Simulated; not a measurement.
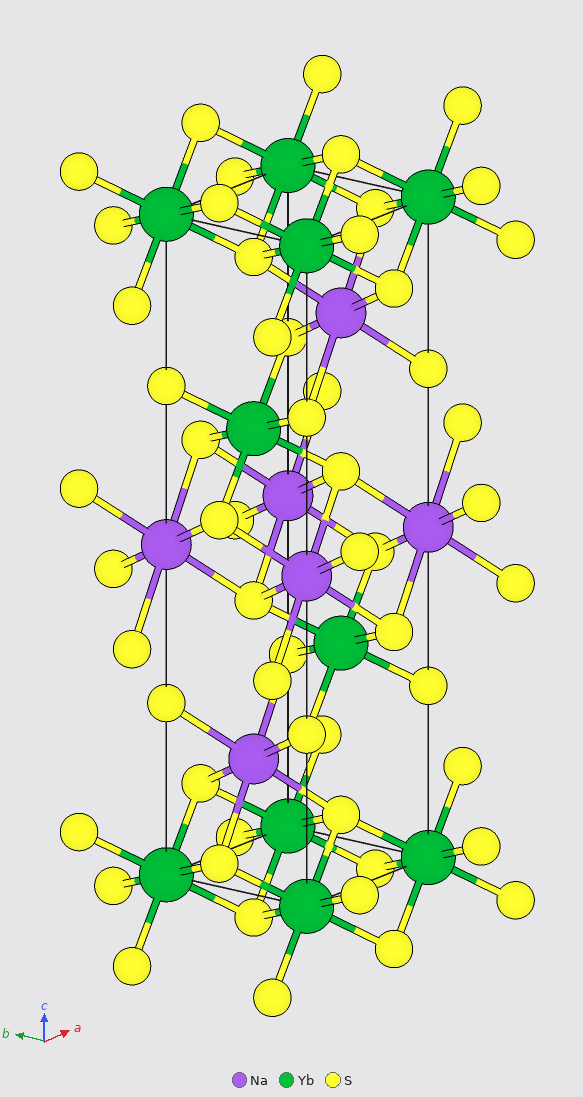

The crystal in a ball-and-stick representation, seen from a general direction. The lines enclose the conventional unit cell; boundary atoms appear with their images. Some neighbours outside the box are added.

The composition is NaYbS$_{2}$.

### Name the structure type.

Α-NaFeO₂ type.

### What lies around Na?

Six S in a distorted octahedral arrangement.

### What kind of network do the bonds form?

With all bonds counted the structure is a three-dimensional framework. Leaving out the bonds to Na, what remains is YbS2 layers parallel to (001).

Starting structure: a structure as deposited in the Crystallography Open Database. Earlier steps of the study may have refined or changed the cell and positions. It went into a calculation with the program.

The run behind this (4 atoms in its input) took 35 s on one thread (processor not recorded). The program was a development build.
